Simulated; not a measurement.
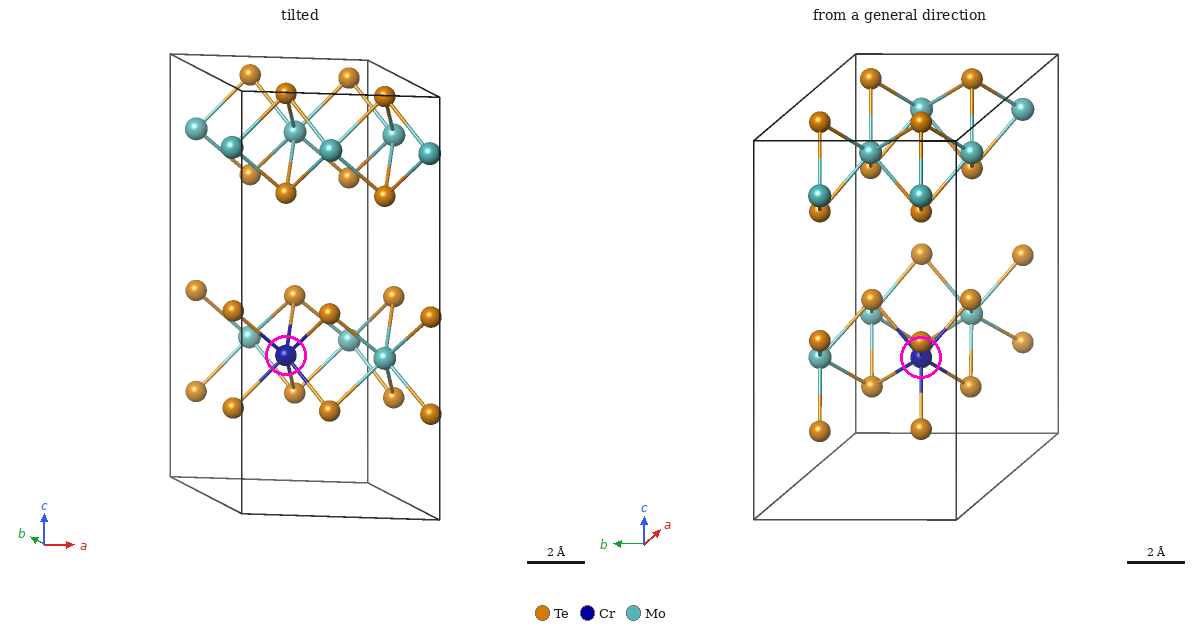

Ball-and-stick representation of a periodic structure, projected slightly off an axis and from a general direction. The parallelepiped is the supercell. The host is Te$_{2}$Mo, in a cell of 24 sites, and the cell is neutral. A ring marks the defect's site.

> What defect is present?

Chromium on a molybdenum site (a substitutional impurity). It is bonded to six Te in a trigonal prismatic arrangement at about 2.7 Å.

Theory: DFT PBE, scalar-relativistic, plane waves, PAW. Numerical settings: E_cut = 420 eV, k-point mesh 2×2×2, Gaussian smearing of 0.01 eV, collinear spins.

> Is the defect spin-polarised?

No net moment in this solution.

The atoms were relaxed in the host's cell with DFT PBE, scalar-relativistic, plane waves, PAW.

Cost: the PBE relaxation behind this (24 atoms in its input) took 2 min of wall time on 4 threads of virtual AMD Turin (Zen 5), with a peak memory of 3.8 GiB. The machine was shared, and the program was a development build.
